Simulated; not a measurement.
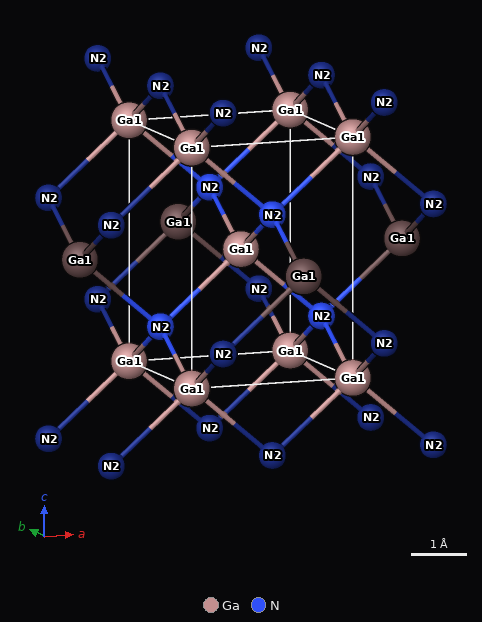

Figure 1. The structure as given in the input (ball-and-stick view of the cell 2 times as large as that of the calculation, set on its symmetry axes, seen slightly off an axis; neighbours outside the cell are drawn fainter; atoms are numbered from 1 in the order of the input).

## GaN: one change and its effect

System: GaN (2 atoms in the cell).
Method of run A: DFT r2SCAN, scalar-relativistic, plane waves, PAW, no spin polarisation.

The structure derives from a Materials Project entry. Text and figures count atoms from 1; the logs count them from 0 in places.

### The input, run A
```yaml
crystal:
  lattice:
    - [0.0, 2.2535006075, 2.2535006075]
    - [2.2535006075, 0.0, 2.2535006075]
    - [2.2535006075, 2.2535006075, 0.0]
  atoms:
    - { symbol: Ga, position: [0.0, 0.0, 0.0] }
    - { symbol: "N", position: [0.7999223296, 0.7000776704, 0.7000776704] }
basis:
  ecutwfc: 500
kpoints:
  mp_grid: { grid: [10, 10, 10] }
hamiltonian:
  xc: r2scan
scf:
  occupations: { method: gaussian, width: 0.05 }
output:
  forces: true
  stress: true
  eigenvalues: true
```

Launched with:
```bash
dft run input.yaml --threads 1 --pin off --max-ram 2560MiB --backend cpu --events-out ev --progress --plain --runs-dir out
```

Hardware: 1 thread of Intel Xeon @ 2.50GHz (Skylake/Cascade Lake), 189 GiB of memory available, shared host.

### Output, shortened to warnings, some set-up lines, iterations and results (run A)
```
Basis set: ecut = 500 eV, 561 PW (Γ), exchange–correlation on 96×96×96 points (64 copies of the dense FFT grid, shifted against one another)
Symmetry: 4 space group operations
k-points: 171 of 1000 (time reversal used)
Initial density: superposition of atomic densities (neutral atoms: chi_scale 0, normalization atom), corrected by the library's trained network
[...]
SCF iter   1: F=—  HF=-4176.034139 eV  |F-HF|=—  |Δ(HF+E_count)|=         —  Δρ=1.25e-2  dr2=1.41e-2  dr2_τ=1.01e-1  ethr=1.77e-3  ⟨swp⟩=4.9  Hψ=11375  notcnv=0
SCF iter   2: F=—  HF=-4176.064733 eV  |F-HF|=—  |Δ(HF+E_count)|=   3.06e-2  Δρ=4.53e-3  dr2=2.71e-3  dr2_τ=9.55e-5  ethr=7.83e-5  ⟨swp⟩=2.0  Hψ=5814  notcnv=0
SCF iter   3: F=—  HF=-4176.064829 eV  |F-HF|=—  |Δ(HF+E_count)|=   9.60e-5  Δρ=3.09e-3  dr2=7.14e-4  dr2_τ=5.48e-5  ethr=1.51e-5  ⟨swp⟩=2.0  Hψ=4251  notcnv=0
SCF iter   4: F=—  HF=-4176.064894 eV  |F-HF|=—  |Δ(HF+E_count)|=   6.47e-5  Δρ=7.39e-4  dr2=1.05e-4  dr2_τ=3.21e-5  ethr=3.97e-6  ⟨swp⟩=3.0  Hψ=3774  notcnv=0
SCF iter   5: F=—  HF=-4176.064880 eV  |F-HF|=—  |Δ(HF+E_count)|=   1.34e-5  Δρ=1.38e-4  dr2=4.27e-6  dr2_τ=2.39e-7  ethr=5.82e-7  ⟨swp⟩=2.1  Hψ=2833  notcnv=0
SCF iter   6: F=—  HF=-4176.064879 eV  |F-HF|=—  |Δ(HF+E_count)|=   1.78e-6  Δρ=9.03e-5  dr2=1.80e-6  dr2_τ=1.01e-7  ethr=2.37e-8  ⟨swp⟩=2.0  Hψ=3295  notcnv=0
SCF iter   7: F=—  HF=-4176.064878 eV  |F-HF|=—  |Δ(HF+E_count)|=   2.39e-7  Δρ=4.24e-5  dr2=4.02e-7  dr2_τ=4.57e-9  ethr=1.00e-8  ⟨swp⟩=1.0  Hψ=2224  notcnv=0
SCF iter   8: F=-4176.064878 eV  HF=-4176.064878 eV  |F-HF|=1.38e-8  |Δ(HF+E_count)|=   7.06e-8  Δρ=9.75e-6  dr2=2.21e-8  dr2_τ=2.29e-10  ethr=5.56e-10  ⟨swp⟩=4.4  Hψ=7813  …
SCF 1 converged in 8 iterations: F = -4176.064878 eV  dr2 = 2.21e-8
SCF converged after 8 iterations
Free energy (F): -4176.064878 eV
Harris-Foulkes:  -4176.064878 eV  (|F-HF|=1.38e-8)
Internal energy: -4176.064878 eV  (E = F + TS)
E sigma→0 (E₀):  -4176.064878 eV
Fermi energy:    10.584630 eV
--- Per-component energies (eV) ---
  E_band       = -17.544120
  E_kinetic    = 247.415652
  E_local      = -1960.301193  (includes V_loc(G=0)·N_el)
  E_nonlocal   = 476.181674
  E_hartree    = 903.188454
  E_xc         = -121.910248
  E_vxc        = -143.826401  (∫ρ·V_xc dr)
  E_paw        = -2136.730325  (= ΣΔE_a)
  E_vpaw       = -451.259327  (= ΣTr[D̂ρ^β])
  E_aug_tail   = -0.000019  (compensation charges beyond the density's cutoff)
  E_vtau       = 7.870484  (kinetic-family band-sum trace: ∫τ·v_τ [+ j·A + Jᵃ·Aᵃ] dr)
  E_ewald      = -1583.226239
  E_core_change = -0.682634  (= ΣΔE_core)
  E_smearing   = -0.000000  (= −TS)
  E_closure    = 0.000000  (closes the sum)
  Σ components = -4176.064878   (vs F -4176.064878, Δ=0.00e0)
--- Forces (eV/Å), atoms counted from 1 ---
  atom   1  Ga    -2.64406932     0.00000000     0.00000000
  atom   2  N      2.64407210    -0.00000000     0.00000000
  max |Σ_I F_I| component: 2.78e-6 eV/Å
--- Stress (GPa, compression-positive) ---
       -0.676894       0.000000      -0.000000
        0.000000       6.142475     -13.171246
       -0.000000     -13.171246       6.142475
  P = ⅓ Tr σ = 3.8694 GPa (38.694 kbar)
```

Run B used a changed input.

### The two runs side by side

| quantity | run A | run B |
| --- | --- | --- |
| outcome | converged | converged |
| free energy per atom (eV) | −2088.0324 | −2087.6304 |
| gap on the mesh (eV) | 1.87 | 1.87 |
| pressure (GPa) | 3.87 | 17.12 |
| largest force (eV/Å) | 2.644 | 4.262 |
| SCF iterations | 8 | 7 |
| irreducible k-points | 171 | 171 |
| plane waves at Γ | 561 | 561 |
| wall time (shared host) | 21 s | 19 s |

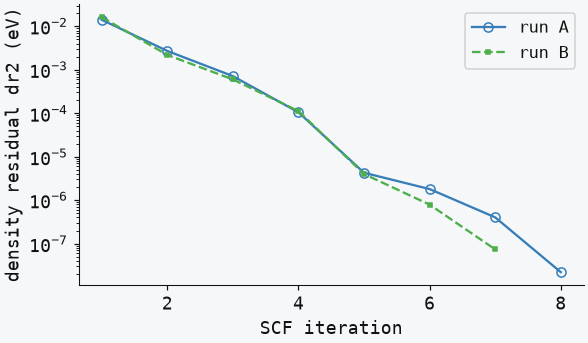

Figure 2. Convergence of the two runs: density residual dr2 against the SCF iteration. Run A takes 8 iterations in all, and run B takes 7.

Which change of the input explains these differences?

The change (lines with − go, lines with + come):
```diff
-    - { symbol: "N", position: [0.7999223296, 0.7000776704, 0.7000776704] }
+    - { symbol: "N", position: [0.8498446591, 0.6501553409, 0.6501553409] }
```

With the same functional and potentials, run B lies 402.1 meV per atom higher. The pressure goes from 3.87 to 17.12 GPa. The largest force goes from 2.644 to 4.262 eV/Å. The SCF takes 7 iterations against 8.

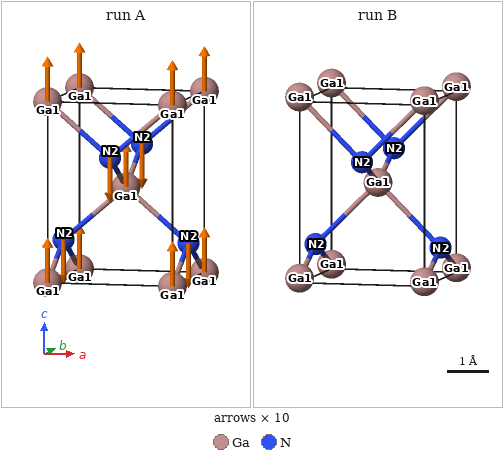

Figure 3. The two input geometries at one scale (ball-and-stick view of the cell 2 times as large as that of the calculation, set on its symmetry axes, seen slightly off an axis). The orange arrows on the first give the shifts of the atoms relative to the cell, magnified 10 times. The largest moves, 0.11 Å, are those of Ga1 and N2. Largest moves by element: Ga 0.11 Å, N 0.11 Å. The cell doesn't change. Among the contacts that change: Ga1–N2 2.090 → 2.242 Å.

### Output, shortened to warnings, some set-up lines, iterations and results (run B)
```
Basis set: ecut = 500 eV, 561 PW (Γ), exchange–correlation on 96×96×96 points (64 copies of the dense FFT grid, shifted against one another)
Symmetry: 4 space group operations
k-points: 171 of 1000 (time reversal used)
Initial density: superposition of atomic densities (neutral atoms: chi_scale 0, normalization atom), corrected by the library's trained network
[...]
SCF iter   1: F=—  HF=-4175.232049 eV  |F-HF|=—  |Δ(HF+E_count)|=         —  Δρ=1.26e-2  dr2=1.62e-2  dr2_τ=1.22e-1  ethr=1.77e-3  ⟨swp⟩=5.1  Hψ=11597  notcnv=0
SCF iter   2: F=—  HF=-4175.260713 eV  |F-HF|=—  |Δ(HF+E_count)|=   2.87e-2  Δρ=4.52e-3  dr2=2.19e-3  dr2_τ=9.90e-5  ethr=8.99e-5  ⟨swp⟩=2.0  Hψ=5814  notcnv=0
SCF iter   3: F=—  HF=-4175.260759 eV  |F-HF|=—  |Δ(HF+E_count)|=   4.61e-5  Δρ=2.87e-3  dr2=5.99e-4  dr2_τ=3.17e-5  ethr=1.22e-5  ⟨swp⟩=2.0  Hψ=4108  notcnv=0
SCF iter   4: F=—  HF=-4175.260795 eV  |F-HF|=—  |Δ(HF+E_count)|=   3.57e-5  Δρ=6.93e-4  dr2=1.12e-4  dr2_τ=3.03e-5  ethr=3.33e-6  ⟨swp⟩=3.0  Hψ=3781  notcnv=0
SCF iter   5: F=—  HF=-4175.260770 eV  |F-HF|=—  |Δ(HF+E_count)|=   2.47e-5  Δρ=1.31e-4  dr2=3.99e-6  dr2_τ=2.39e-7  ethr=6.21e-7  ⟨swp⟩=2.2  Hψ=2970  notcnv=0
SCF iter   6: F=—  HF=-4175.260772 eV  |F-HF|=—  |Δ(HF+E_count)|=   1.76e-6  Δρ=6.19e-5  dr2=7.89e-7  dr2_τ=4.67e-8  ethr=2.22e-8  ⟨swp⟩=2.2  Hψ=3206  notcnv=0
SCF iter   7: F=-4175.260772 eV  HF=-4175.260772 eV  |F-HF|=3.87e-8  |Δ(HF+E_count)|=   6.90e-8  Δρ=1.90e-5  dr2=7.36e-8  dr2_τ=6.82e-10  ethr=5.56e-10  ⟨swp⟩=2.9  Hψ=8297  …
SCF 1 converged in 7 iterations: F = -4175.260772 eV  dr2 = 7.36e-8
SCF converged after 7 iterations
Free energy (F): -4175.260772 eV
Harris-Foulkes:  -4175.260772 eV  (|F-HF|=3.87e-8)
Internal energy: -4175.260772 eV  (E = F + TS)
E sigma→0 (E₀):  -4175.260772 eV
Fermi energy:    10.673091 eV
--- Per-component energies (eV) ---
  E_band       = -20.342122
  E_kinetic    = 249.015719
  E_local      = -1978.890815  (includes V_loc(G=0)·N_el)
  E_nonlocal   = 475.600063
  E_hartree    = 909.617472
  E_xc         = -122.572569
  E_vxc        = -144.733564  (∫ρ·V_xc dr)
  E_paw        = -2135.270960  (= ΣΔE_a)
  E_vpaw       = -448.500120  (= ΣTr[D̂ρ^β])
  E_aug_tail   = -0.000028  (compensation charges beyond the density's cutoff)
  E_vtau       = 7.935970  (kinetic-family band-sum trace: ∫τ·v_τ [+ j·A + Jᵃ·Aᵃ] dr)
  E_ewald      = -1572.077019
  E_core_change = -0.682634  (= ΣΔE_core)
  E_smearing   = -0.000000  (= −TS)
  E_closure    = -0.000000  (closes the sum)
  Σ components = -4175.260772   (vs F -4175.260772, Δ=0.00e0)
--- Forces (eV/Å), atoms counted from 1 ---
  atom   1  Ga    -4.26213217    -0.00000000     0.00000000
  atom   2  N      4.26212814    -0.00000000     0.00000000
  max |Σ_I F_I| component: 4.03e-6 eV/Å
--- Stress (GPa, compression-positive) ---
        0.173420       0.000000      -0.000000
        0.000000      25.591475     -28.161290
       -0.000000     -28.161290      25.591475
  P = ⅓ Tr σ = 17.1188 GPa (171.188 kbar)
```
